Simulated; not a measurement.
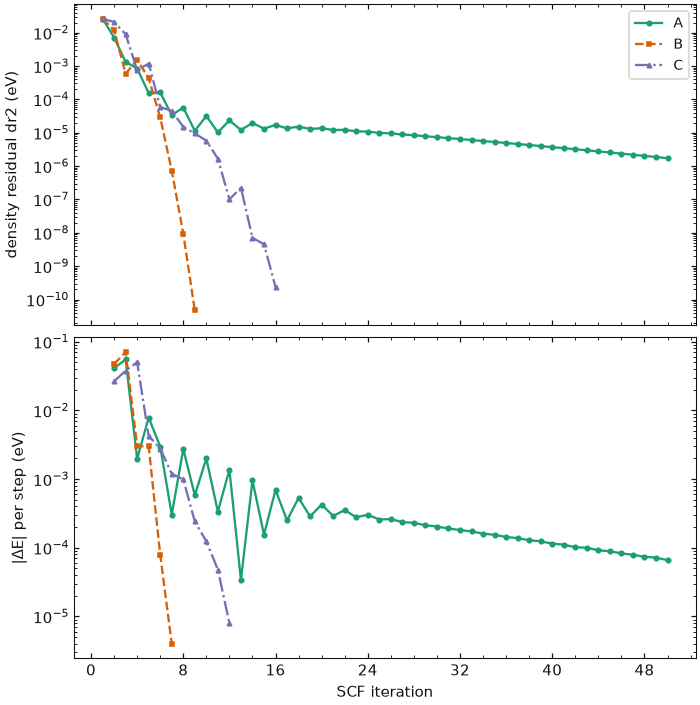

Convergence of one system under several settings.
Mn (Im-3m, 1 atom in the cell); DFT, PBE+U, PAW, plane waves, scalar-relativistic; cutoff 420 eV, 11×11×11 k-mesh, Fermi–Dirac smearing of 0.1 eV, collinear spins, U = 6.3 eV on Mn d.

Question: Which curve belongs to which setting?
1. linear mixing, beta 0.5, no preconditioner
2. Broyden, beta 0.1, history 8, no preconditioner
3. default SCF settings

Answer: A is 1 (linear mixing, beta 0.5, no preconditioner): it stopped unconverged after 50 (slow but unfinished convergence).
B is 3 (default SCF settings): it converged in 9 iterations.
C is 2 (Broyden, beta 0.1, history 8, no preconditioner): it converged in 16 iterations.

Run times: 3 timed runs behind this (1 unconverged or failed) lasted 1.5 to 3.2 s of wall time each, on 2 threads of Arm Neoverse V2. The hosts were shared, and the program was a development build.
